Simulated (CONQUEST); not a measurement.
# Energy of InTe along an even scaling of the cell

System: InTe (Fm-3m, 4 atoms in the cell).
Method: Kohn-Sham DFT of a periodic cell, PBEsol, PseudoDojo NC PBEsol, no spin polarisation (CONQUEST 1.3).

The 7 runs differ only in the geometry, by an even scaling of the cell at fixed fractional positions. The structure derives from an entry of the Crystallography Open Database.

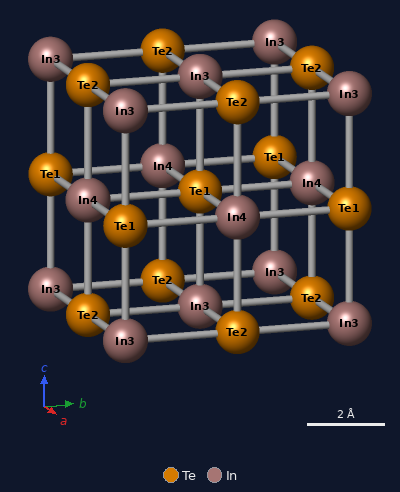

Figure 1. The structure of run 4 (ball-and-stick view of the cell 2 times as large as that of the calculation, set on its symmetry axes, seen slightly off an axis; atoms are numbered from 1 in the order of the input). An atom can appear more than once, as a periodic image.

**Input of run 4**
```
IO.Title InTe
IO.Coordinates coords.dat
IO.FractionalAtomicCoords T
IO.Iprint 2
IO.Iprint_init 1
General.NumberOfSpecies 2
General.PseudopotentialType hamann
AtomMove.TypeOfRun static
AtomMove.FullStress T
Grid.PointsAlongX 48
Grid.PointsAlongY 48
Grid.PointsAlongZ 60
DM.SolutionMethod diagon
Diag.MPMesh T
Diag.GammaCentred T
Diag.MPMeshX 6
Diag.MPMeshY 6
Diag.MPMeshZ 5
Diag.kT 0.00183747
minE.SCTolerance 1e-6
SC.MaxIters 100
IO.AtomChargeOutput T
%block ChemicalSpeciesLabel
1 127.600 Te
2 114.820 In
%endblock
```

Command:
```bash
OMP_NUM_THREADS=1 Conquest
```

Lattice vectors (Å) and fractional positions of run 4:
```
   4.355778    0.000000    0.000000
   0.000000    4.355778    0.000000
   0.000000    0.000000    6.160000
Te  0.000000  0.000000  0.500000
Te  0.500000  0.500000  0.000000
In  0.000000  0.000000  0.000000
In  0.500000  0.500000  0.500000
```

Run 2 has the same physical settings and fractional positions; its lattice vectors (Å) are:
```
   4.296909    0.000000    0.000000
   0.000000    4.296909    0.000000
   0.000000    0.000000    6.076747
```

**Results, with one run withheld**

```csv
run,volume per atom (Å³),"free energy per atom, from the lowest run given (meV)",pressure (GPa)
1,27.465,23.95,3.99
2,28.049,?,?
3,28.634,3.68,1.56
4,29.218,0.00,0.45
5,29.802,0.09,−0.44
6,30.387,3.13,−1.22
7,30.971,8.95,−2.02
```

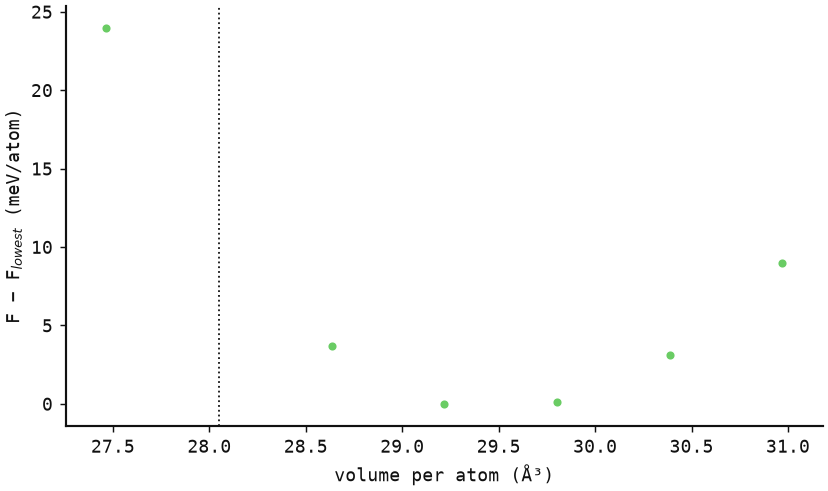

Figure 2. Free energy per atom of the runs given; the dotted line marks run 2.

Estimate the energy of run 2 from the others.

A cubic polynomial in V^(−2/3) (the Birch–Murnaghan form), fitted to the 6 runs given, misses them by at most 0.05 meV per atom. With x = V^(−2/3) − 0.10504 Å⁻², it reads F = −0.28179 + 560.52 x + 8.8409e+05 x² + 9.4341e+06 x³ (meV per atom). At run 2 it gives 11.42 meV per atom, and the run itself gives 11.69. The slope of the fit gives a pressure −dF/dV of 2.75 GPa there, and the run prints 2.76 GPa. The fit has its minimum at 29.508 Å³ per atom, where V d²F/dV² gives 46.3 GPa: the bulk modulus at this level, since symmetry fixes the shape and the positions.

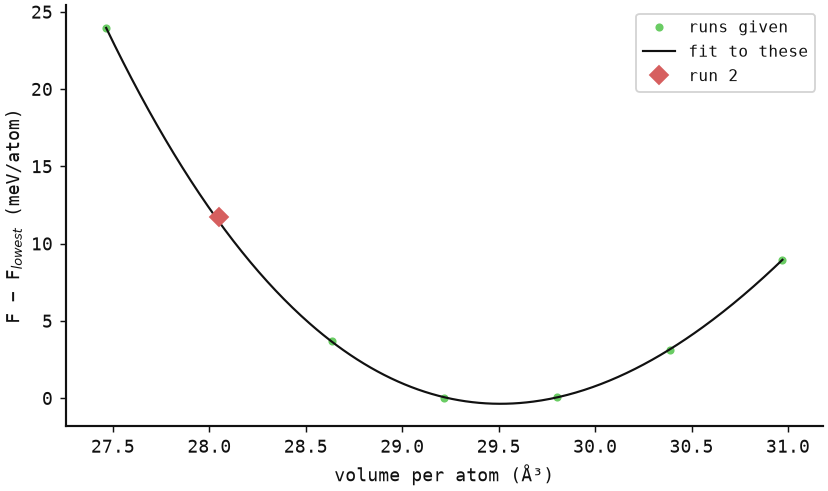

Figure 3. The fit and the withheld run.

**Some lines of the output (run 2)**
```
[...]
          DFT Total Energy                 :      -341.942687146734841 Ha
          Free Energy (E-TS)               :      -341.952075984626617 Ha
          DFT Total Energy                 :      -341.950854299227785 Ha
          Free Energy (E-TS)               :      -341.951667360132660 Ha
          DFT Total Energy                 :      -341.951096691510827 Ha
          Free Energy (E-TS)               :      -341.951660064211694 Ha
          DFT Total Energy                 :      -341.951103956347083 Ha
          Free Energy (E-TS)               :      -341.951660329052061 Ha
          DFT Total Energy                 :      -341.951104305697868 Ha
          Free Energy (E-TS)               :      -341.951660461051233 Ha
          DFT Total Energy                 :      -341.951104521198033 Ha
      | Free Energy as E-TS      =      -341.951660461051233 Ha
      |* DFT total energy        =      -341.951104521198033 Ha
    force: Average pressure:      2.75912722 GPa
```

Notes: With a small basis of atomic orbitals these values can differ much from converged plane-wave results.

Timing: 7 timed runs behind this (PBEsol equation of state) took 63 to 72 s of wall time each (median 69 s), on one thread of Intel Xeon Platinum 8375C (Ice Lake). The hosts were shared with other jobs, which can slow a run.
